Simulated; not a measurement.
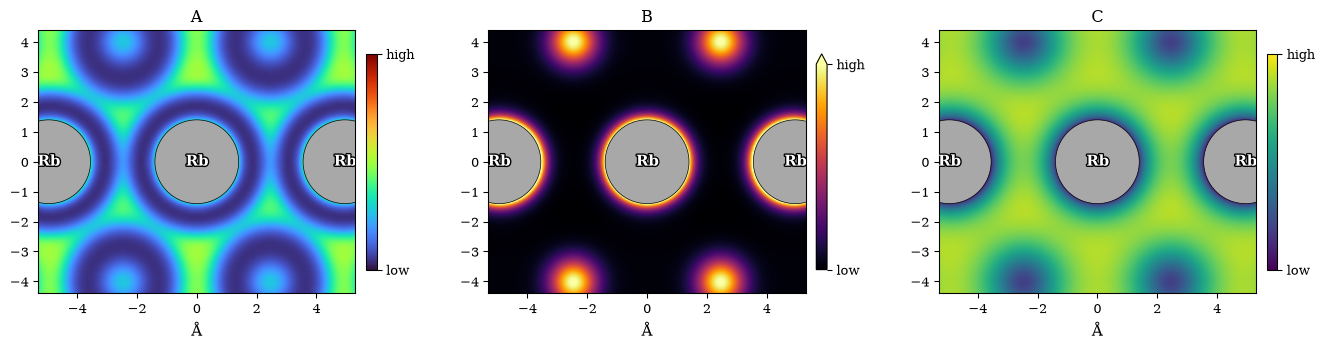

Rb: 3 fields on the (001) plane of the calculation cell, with unlabelled colour scales. Grey discs cover the atomic cores.

Space group P6₃/mmc; a cell that goes back to a database of computed crystals (as listed there, or changed since), not necessarily the ambient phase.

The calculation used DFT PBE+D3(BJ), scalar-relativistic, plane waves, PAW.

```
CELL_PARAMETERS angstrom
-4.95238 0.00000 0.00000
0.00000 0.00000 -8.09908
0.00000 -8.57778 0.00000
ATOMIC_POSITIONS crystal
Rb 0.50000 0.75000 0.16667
Rb 0.00000 0.75000 0.66667
Rb 0.00000 0.25000 0.33333
Rb 0.50000 0.25000 0.83333
```

> Which field does each panel show? The fields are: electron localisation function, electrostatic potential energy of an electron and valence pseudo-density.

Panel A: electron localisation function. Panel B: valence pseudo-density. Panel C: electrostatic potential energy of an electron (low next to the atoms, rising into the space between them). From the grid: Rb–Rb (4.95 Å): the density is about 0.01 e/Å³ at the midpoint; the ELF is about 0.20 at the midpoint: no shared electron pair shows on this line.

The PBE+D3(BJ) cell relaxation behind this (4 atoms in its input) took 70 s of wall time on one thread of Intel Xeon Platinum 8488C (Sapphire Rapids), with a peak memory of 0.91 GiB. The host was shared, so the time is rough. The program was a development build.
